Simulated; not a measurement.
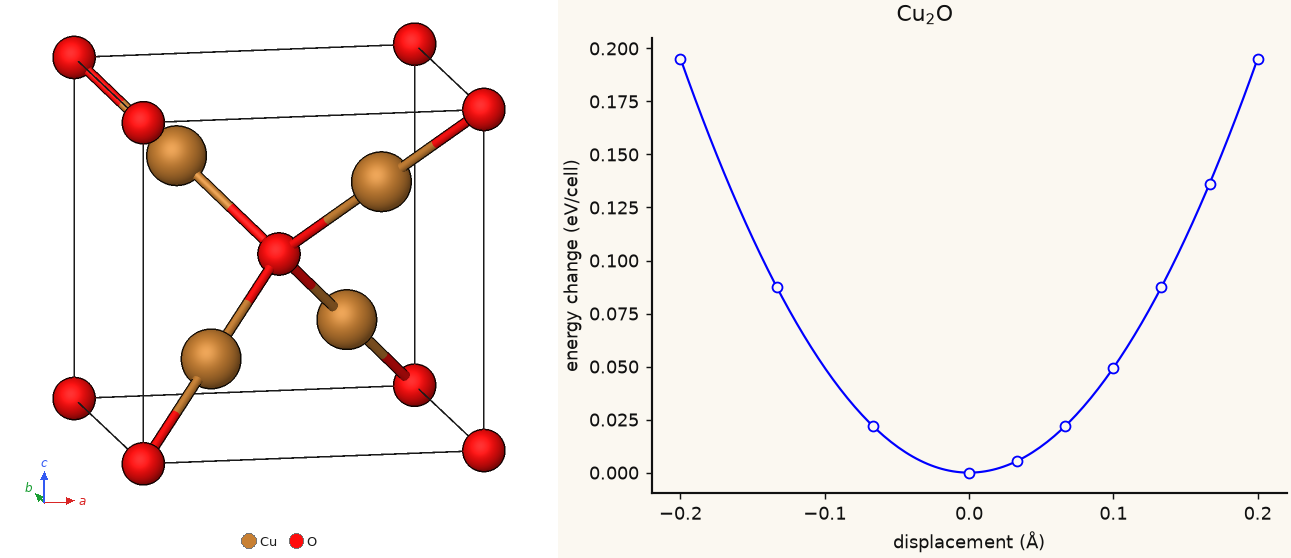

The picture above shows the energy change against displacement for Cu₂O, space group Pn-3m (No. 224). The cell is drawn beside the plot.

Starting cell:
```yaml
crystal:
  lattice:
    - [4.22235, 0.00000, 0.00000]
    - [0.00000, 4.22235, 0.00000]
    - [0.00000, 0.00000, 4.22235]
  atoms:
    - { symbol: Cu, position: [0.25000, 0.25000, 0.25000] }
    - { symbol: Cu, position: [0.25000, 0.75000, 0.75000] }
    - { symbol: Cu, position: [0.75000, 0.75000, 0.25000] }
    - { symbol: Cu, position: [0.75000, 0.25000, 0.75000] }
    - { symbol: O, position: [0.00000, 0.00000, 0.00000] }
    - { symbol: O, position: [0.50000, 0.50000, 0.50000] }
```

Calculation: one atom of a crystal moved along a line, all else fixed, by plane-wave density functional theory with PAW datasets, free energies less that of the undisturbed cell, pressure positive in compression; scalar-relativistic. Level: PBEsol, no spin polarisation.

```json
{"setting": "wave cutoff", "value": "420 eV"}
{"setting": "k mesh", "value": "8×8×8"}
{"setting": "occupations", "value": "Gaussian"}
{"setting": "smearing width", "value": "0.05 eV"}
{"setting": "k shift", "value": "(0, 0, 0) (mesh steps)"}
{"setting": "start", "value": "relaxed"}
{"setting": "moved atom", "value": "1"}
{"setting": "direction", "value": "(0, 0, 1) (Cartesian unit vector)"}
```

The points at displacement −0.1333, 0.0667 and 0.2 follow from computed ones by symmetry.

From this curve and the settings, what does the calculation give for the force along the direction (sum over moved atoms), pressure and gap on the k mesh at the same points?

The force along the direction (sum over moved atoms) falls from 1.92 eV/Å at displacement −0.2000 Å to −1.92 eV/Å at 0.2000 Å, and changes sign near 0.000 Å. The pressure goes from 1.103 GPa at displacement −0.2000 Å to 1.103 GPa at 0.2000 Å, not monotonically, with a low of −0.002 GPa at 0.0000 Å. The gap on the k mesh stays open and runs from 0.515 eV at displacement −0.2000 Å to 0.515 eV at 0.2000 Å, with its largest value, 0.561 eV, at 0.0000 Å.

| displacement (Å) | force along the direction (sum over moved atoms) (eV/Å) | pressure (GPa) | gap on the k mesh (eV) |
| --- | --- | --- | --- |
| −0.2000 | 1.92 | 1.103 | 0.515 |
| −0.1333 | 1.30 | 0.492 | 0.539 |
| −0.0667 | 0.66 | 0.122 | 0.555 |
| 0.0000 | 0.00 | −0.002 | 0.561 |
| 0.0333 | −0.33 | 0.029 | 0.559 |
| 0.0667 | −0.66 | 0.122 | 0.555 |
| 0.1000 | −0.98 | 0.277 | 0.548 |
| 0.1333 | −1.30 | 0.492 | 0.539 |
| 0.1667 | −1.62 | 0.768 | 0.528 |
| 0.2000 | −1.92 | 1.103 | 0.515 |

Cost: 7 of the runs behind this (PBEsol single point; inputs of 6 atoms) took 8.2 to 73 s of wall time each (median 44 s), on one thread of virtual AMD Turin (Zen 5). Launch command: `dft run input.yaml --threads 1 --pin off --max-ram 2560MiB --backend cpu --events-out ev --progress --plain --runs-dir out`. The hosts were shared, so the times are rough. The program was a development build.
